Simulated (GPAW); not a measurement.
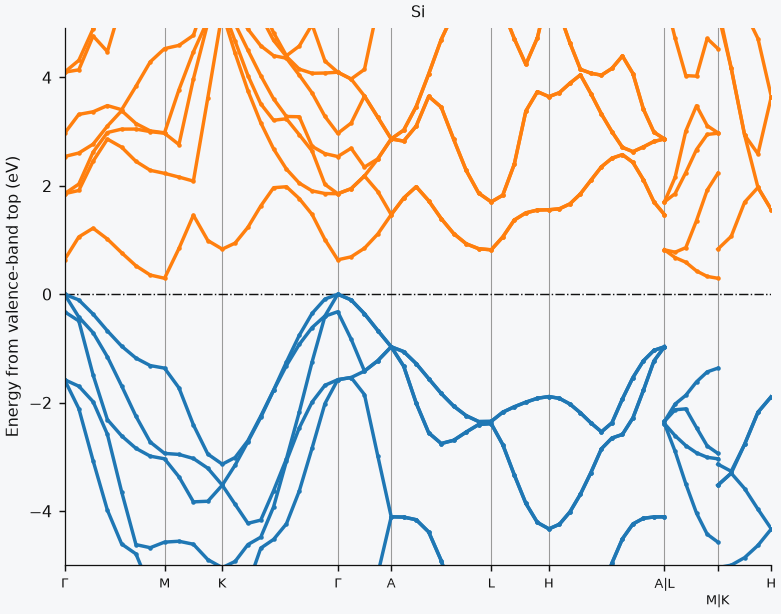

Band structure. Energies are counted from the top of the valence band.

System: hexagonal-diamond (lonsdaleite-type) Si, space group P6_3/mmc (No. 194), 4 atoms in the cell; a = 3.908 Å, c = 6.333 Å (hexagonal axes).

GPAW 26.7.0; PBEsol, PAW data sets generated in the run's folder for this functional, no spin polarisation, no spin-orbit coupling, 6×6×3 k mesh, 600 eV cutoff, Fermi-Dirac smearing of 0.05 eV.

Is there a gap? Give its size, its kind and where the band edges lie.

Answer. A semiconductor. The gap along this path is 0.29 eV and indirect, from the valence-band top at Γ to the conduction-band bottom at M; the smallest direct gap is 0.64 eV, at Γ.

What are the direct gaps at A, H and K?

Answer. The direct gaps are 2.44 eV at A, 3.45 eV at H and 3.97 eV at K.

The cell is under a strain of +2 % (biaxial xy). LDA, GGA and most meta-GGA functionals understate gaps. The cell is at −3 GPa in this functional.

The PBEsol band structure behind this (4 atoms in its input) needed 63 s (wall time) on one thread of Arm Neoverse V1. The host was shared, so the time is rough.
